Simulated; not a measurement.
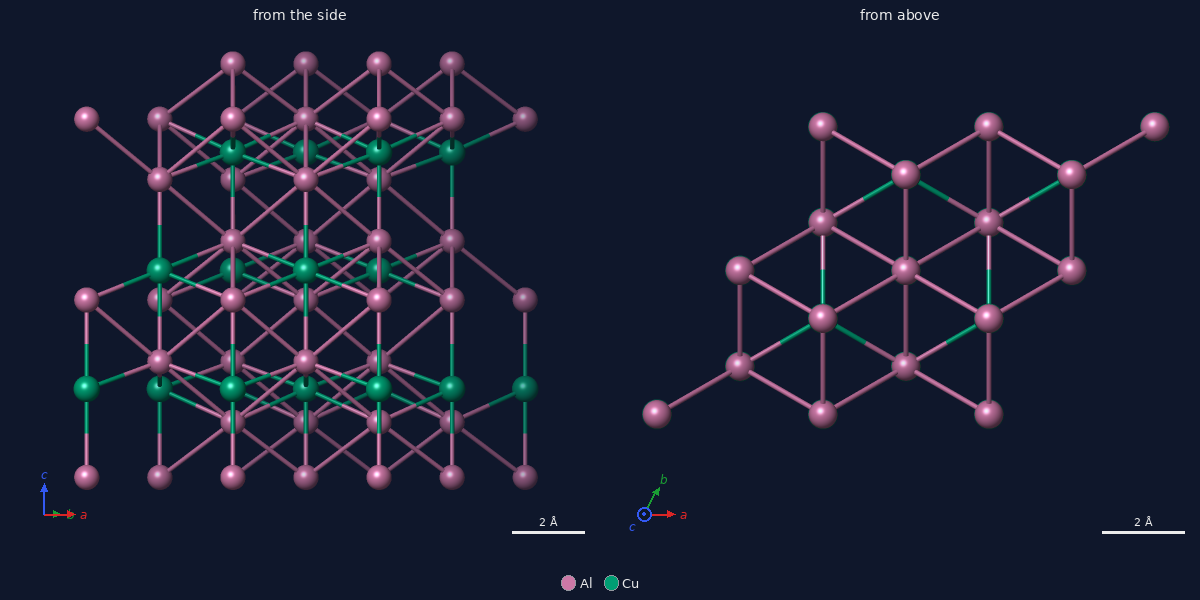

A ball-and-stick picture of a periodic slab, seen from the side and from above. The surface normal points up in side views; the vacuum is left out. 2×2 cells are drawn in the plane, with atoms at the edges repeated.

The cell holds 8 Al, 3 Cu. The slab was cut from bulk Al2Cu (Fm-3m).

> Name the terminations.

The top face ends in Al, the bottom face in Al. The two faces are alike.

> How thick is it?

About 12 Å from the lowest to the highest atom.

> Write the layer sequence, upper face first.

Eleven planes: Al / Al / Cu / Al / Al / Cu / Al / Al / Cu / Al / Al.

> What is the orientation of the surface?

(1 0 1).

The structure comes from a structure based on an entry of the Materials Project, from which, or from its relaxed cell, a slab was cut. The atoms were relaxed in a fixed cell with DFT PBE, scalar-relativistic, plane waves, PAW.

Timing: the PBE relaxation behind this (11 atoms in its input) took 2.4 min (wall time) on one thread of Intel Xeon 6975P-C (Granite Rapids), with a peak memory of 0.8 GiB. The host was shared, so the time is rough. The program was a development build.
